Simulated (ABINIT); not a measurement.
System: a single 1H layer of MoTe₂, 3 atoms in the cell.

```xyz
3
Lattice="3.5602 0.0000 0.0000 -1.7801 3.0833 0.0000 0.0000 0.0000 17.5241" Properties=species:S:1:pos:R:3 pbc="T T T"
Te    0.0000    2.0555    1.7900
Te    0.0000    2.0555   15.7341
Mo    0.0000    0.0000    0.0000
```

ABINIT 10.8.3 (patched build); PBE, JTH PAW PBE v2.0, no spin polarisation, no spin-orbit coupling, 9×9×2 k mesh, 408 eV cutoff.

Predict the main features of the band structure and density of states. The path is Γ–M–K–Γ.

A semiconductor. The gap along this path is 1.05 eV and direct: both edges lie at K. The top valence level at K is a single band, not degenerate (spin aside). The direct gaps are 1.05 eV at K and 1.77 eV at M. Within the window shown, the tallest peak of the filled states lies 1.5 eV under the valence-band top, at about 4.3 states per eV and cell.

Spin-orbit coupling is left out, which matters for Te and Mo. LDA, GGA and most meta-GGA functionals understate gaps.

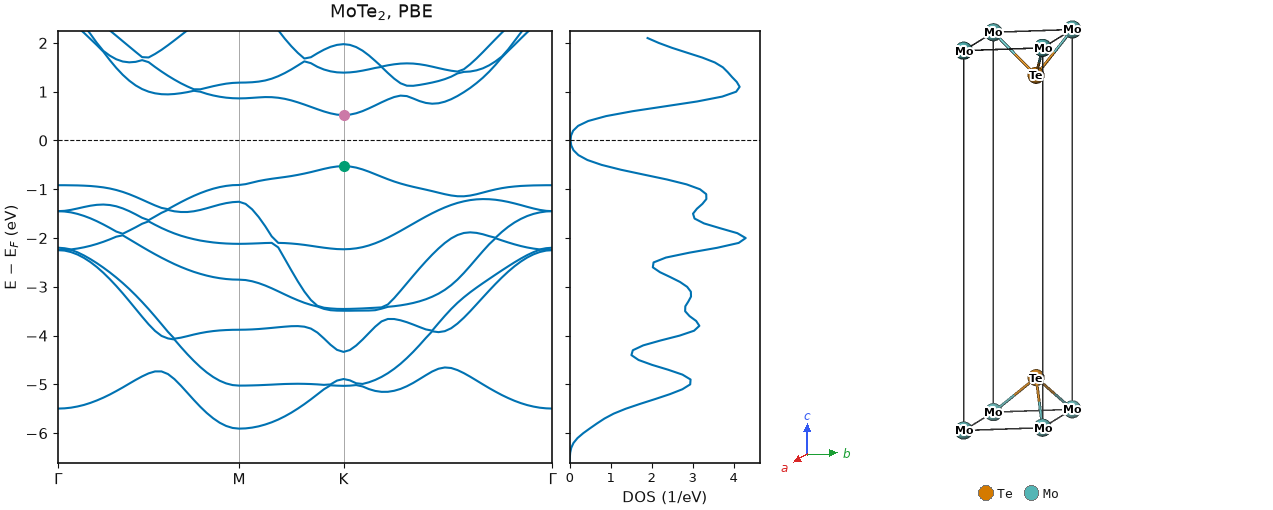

Band structure and density of states, beside the structure. Energies are counted from the Fermi level. The DOS curve is built from the levels of the k mesh with Gaussians 0.55 eV wide, which also blur the band edges; ripples of that width can come from the mesh.

Cost: the PBE band structure behind this (3 atoms in its input) took 5.9 min of wall time on one thread of AMD EPYC 7R43 (Zen 3). The command was `abinit run.abi > log 2>&1`. The host was shared with other jobs, which can slow a run.
